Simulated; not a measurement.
Al8P8H (slab)

```yaml
crystal:
  lattice:
    - [7.78740, 0.00000, 0.00000]
    - [-3.89370, 6.74408, 0.00000]
    - [0.00000, 0.00000, 18.94071]
  atoms:
    - { symbol: P, position: [0.00000, 0.00000, 0.21119] }
    - { symbol: P, position: [0.00000, 0.50000, 0.21119] }
    - { symbol: P, position: [0.50000, 0.00000, 0.21119] }
    - { symbol: P, position: [0.50000, 0.50000, 0.21119] }
    - { symbol: Al, position: [0.16667, 0.33333, 0.25315] }
    - { symbol: Al, position: [0.16667, 0.83333, 0.25315] }
    - { symbol: Al, position: [0.66667, 0.33333, 0.25315] }
    - { symbol: Al, position: [0.66667, 0.83333, 0.25315] }
    - { symbol: P, position: [0.16667, 0.33333, 0.39284] }
    - { symbol: P, position: [0.16667, 0.83333, 0.39284] }
    - { symbol: P, position: [0.66667, 0.33333, 0.39284] }
    - { symbol: P, position: [0.66667, 0.83333, 0.39284] }
    - { symbol: Al, position: [0.33333, 0.16667, 0.35929] }
    - { symbol: Al, position: [0.33333, 0.66667, 0.35929] }
    - { symbol: Al, position: [0.83333, 0.16667, 0.35929] }
    - { symbol: Al, position: [0.83333, 0.66667, 0.35929] }
    - { symbol: H, position: [0.16667, 0.58333, 0.43207] }
```

Relaxed with some atoms or directions held in place (force components of up to 0.5 eV/Å remain); PAW files of the earlier set (soft_1); the program warned that a starting moment wasn't kept; spin-polarised, but the moments vanished.

Computed with DFT PBE, scalar-relativistic, plane waves, PAW.

In a PAW calculation such maps are meaningful between the atoms, not at the nuclei.

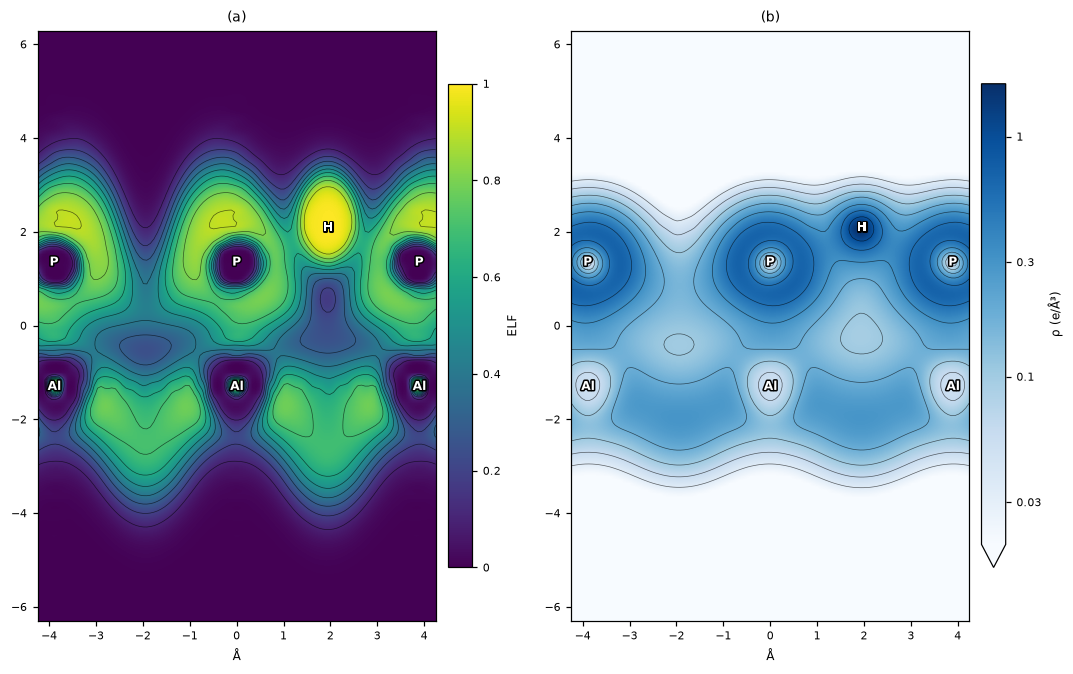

Figure 1. (a) ELF; (b) valence pseudo-density on the (100) plane of the calculation cell, a cut from vacuum to vacuum.

Interpret the plot.

Answer.
- The section cuts through Al, P and H sites.
- Al–P (2.65 Å): ρ at the midpoint is about 0.31 e/Å³; the ELF peaks at about 0.75 in the valence shell of P, 0.9 Å from its nucleus, and is about 0.70 at the midpoint.
- The density dies away to nearly zero in the vacuum.

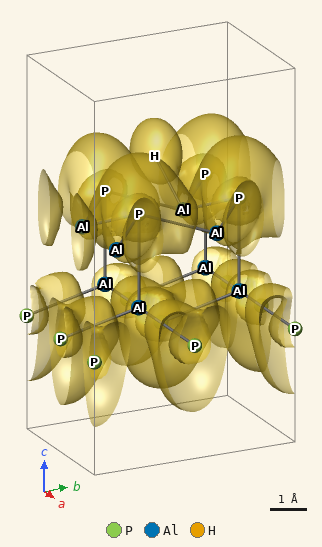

Figure 2. Isosurface of the electron localisation function at 0.7 (yellow), seen slightly off an axis. Only the valence region is drawn (cores and ρ < 0.01 e/Å³ removed). Sticks mark near contacts.

Where are the electrons localised?

Answer. The surface consists of one region around a hydrogen nucleus and eight regions on P in which the atom's valence shell and bonds are merged, counted in one cell of 17 atoms. Counts are for one cell; the picture repeats the cell along the surface.


Al–H (1.78 Å): the ELF climbs to about 1 towards the hydrogen. Al–P (2.34 Å): the ELF peaks at about 0.90 between the atoms.

Does the calculation make it a metal, or give it a gap?

Answer. It is metallic or semimetallic at this level of theory: no gap opens.

Run time: the PBE relaxation behind this (17 atoms in its input) took 8.7 min of wall time on one thread of Intel Xeon Platinum 8488C (Sapphire Rapids), with a peak memory of 1.7 GiB. Command: `dft run input.yaml --threads 1 --pin off --max-ram 3072MiB --backend cpu --events-out ev --progress --plain --runs-dir out`. The host was shared with other jobs. The program was a development build.
